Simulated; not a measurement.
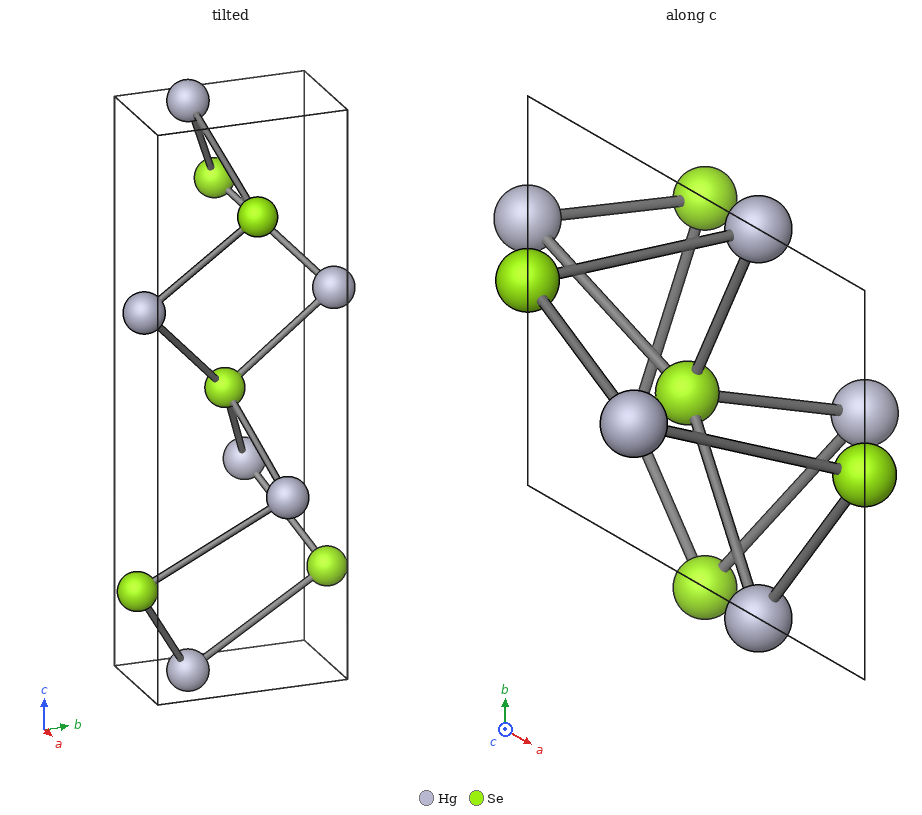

The figure gives a ball-and-stick picture of the atoms, viewed slightly off an axis and along the c axis. The frame is the conventional unit cell; atoms at its boundary are shown with their periodic copies.

HgSe, space group P3_221 (No. 154), a = 4.21 Å, b = 4.21 Å, c = 9.81 Å, α = 90.00°, β = 90.00°, γ = 120.00°.

Method used: DFT, HSE06, plane waves, PAW. It ran with 420 eV cutoff, k-points about 0.32 Å⁻¹ apart, no spin polarisation.

Question: How large a gap does the method give, if there is one?

Answer: A semiconductor at this level, with a gap of 1.30 eV, indirect; the smallest direct gap is 1.34 eV.

Question: State the hydrostatic pressure.

Answer: The computed pressure is 2.3 GPa (compressed: it would expand).

Provenance: a structure listed in the Materials Project. The cell was then strained or its atoms displaced on purpose. It was the input of a calculation with the program.

Time and hardware: the HSE06 single point behind this (6 atoms in its input) needed 3.6 min (wall time) on 4 threads of Arm Neoverse V2, with a peak memory of 3.9 GiB. The host was shared with other jobs. The program was a development build.
